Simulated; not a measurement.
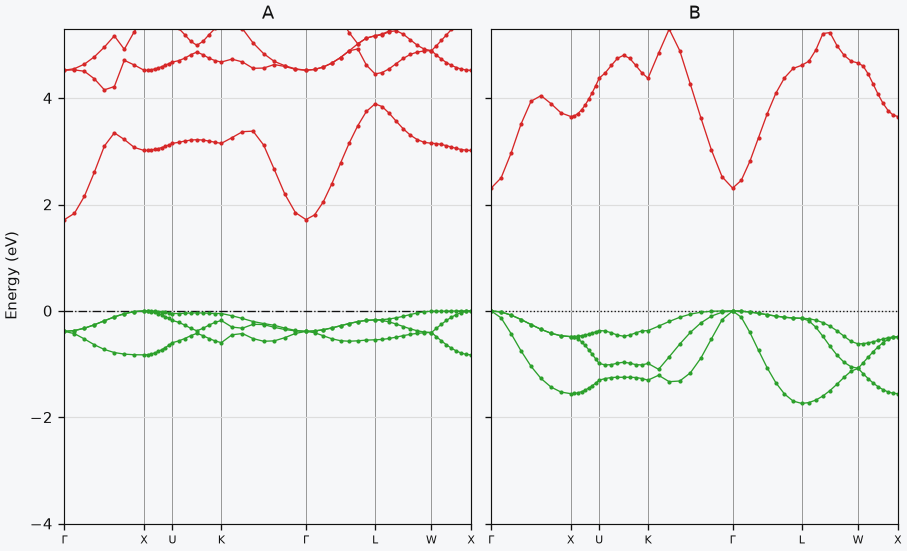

Band structures of two compounds with space group Fm-3m and 3 atoms in the cell that differ in one element, each in its own cell. Zero is the valence-band top, or the Fermi level for a metal. Method: DFT, LDA, all-electron LAPW, scalar-relativistic, no spin polarisation.

### Which panel is which compound? They are Na₂S and Rb₂S.

A is Rb₂S; B is Na₂S. Gaps along the path: Na₂S 2.31 eV (direct), at 22.9 Å³ per atom; Rb₂S 1.72 eV (indirect), at 39.2 Å³ per atom. Going from Na to the heavier Rb narrows the gap by 0.59 eV.

Time and hardware: of two timed runs behind this (inputs of 3 atoms), the shorter needed 5.3 s of wall time and the longer 12 s, on one thread (processor not recorded). The program was a development build.
